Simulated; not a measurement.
# K4HgAs2: what the fields show

Input file:

```
crystal:
  lattice:
    - [2.8814990469, 1.6636342504, 9.232]
    - [-2.8814990469, 1.6636342504, 9.232]
    - [0.0, -3.3272685008, 9.232]
  atoms:
    - { symbol: K, position: [0.3879, 0.3879, 0.3879] }
    - { symbol: K, position: [0.6121, 0.6121, 0.6121] }
    - { symbol: K, position: [0.20832, 0.20832, 0.20832] }
    - { symbol: K, position: [0.79168, 0.79168, 0.79168] }
    - { symbol: Hg, position: [0.0, 0.0, 0.0] }
    - { symbol: As, position: [0.08893, 0.08893, 0.08893] }
    - { symbol: As, position: [0.91107, 0.91107, 0.91107] }
basis:
  ecutwfc: 420
kpoints:
  mp_grid: { grid: [6, 6, 6] }
hamiltonian:
  xc: pbe
scf:
  occupations: { method: gaussian, width: 0.02 }
output:
  forces: true
  stress: true
  eigenvalues: true
  write_density: true
  write_potential: true
  elf: true
  volumetric_format: npy
relax:
  adjacent_minimum: "off"
  f_tol: 0.005
  max_steps: 80
  cell: { stress_tol: 0.05 }
```

Launched as:

```sh
dft run input.yaml --threads 4 --pin off --max-ram 9216MiB --backend cpu --events-out ev --progress --plain --runs-dir out
```

Below, planes, directions and counts refer to the conventional cell (a = 5.81 Å, b = 5.81 Å, c = 28.19 Å, α = 90.00°, β = 90.00°, γ = 120.00°).

The fields are those of the relaxed geometry.

Space group R-3m.

The calculation used DFT PBE, scalar-relativistic, plane waves, PAW.

Core electrons are frozen (PAW), and the valence fields are smoothed inside the atomic spheres.

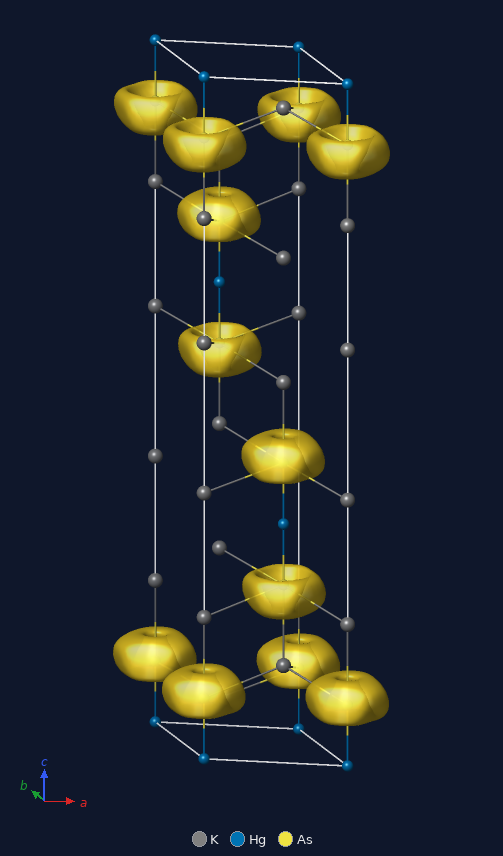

Figure 1. Isosurface of the ELF at 0.7 (yellow), seen slightly off an axis. Core shells and regions of very low density are left out. Sticks mark near contacts.

### Identify the bonds, lone pairs and shells in this picture.

The ELF exceeds this value in six regions wrapped around As (the valence shell of each), counted in one cell of 21 atoms. Any copies at cell faces, edges or corners count once. Profiles from the grid: Hg–As (2.52 Å): the ELF is about 0.45 at the midpoint. K–As (3.33 Å): the ELF is about 0.10 at the midpoint; no localised pair shows between them.

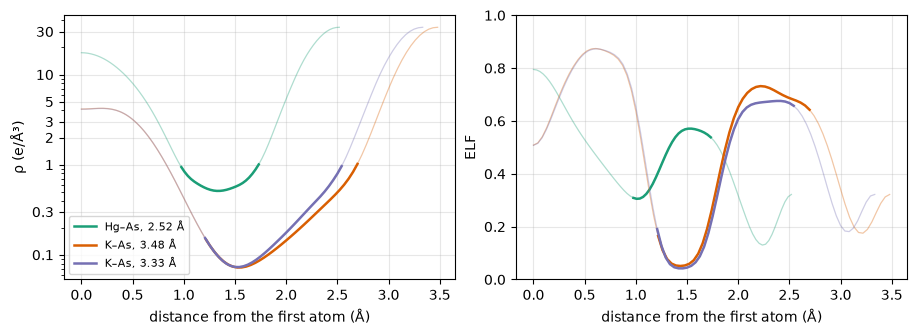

Figure 2. Valence charge density (pseudo) and ELF along straight lines between neighbouring atoms. Thin, pale parts lie inside the atomic spheres.

### What can be read from the curves?

Hg–As (2.52 Å): the density is about 0.53 e/Å³ at the midpoint; the ELF is about 0.45 at the midpoint.
K–As (3.48 Å): the density is about 0.09 e/Å³ at the midpoint, with its minimum of 0.07 e/Å³ about 1.5 Å from K; the ELF peaks at about 0.75 in the valence shell of As, 1.3 Å from its nucleus, and drops to about 0.05 between the two atoms: no localised pair shows between them.
K–As (3.33 Å): ρ at the midpoint is about 0.08 e/Å³; the ELF is about 0.10 at the midpoint (no shared electron pair shows on this line).

### Does the calculation give a band gap?

It is gapped, with a Kohn–Sham gap of 0.70 eV at the computed k-points, an upper bound to the gap of this method.

The PBE cell relaxation behind this (7 atoms in its input) took 41 s (wall time) on 4 threads of Arm Neoverse V1, with a peak memory of 0.88 GiB. The host was shared, so the time is rough. The program was a development build.
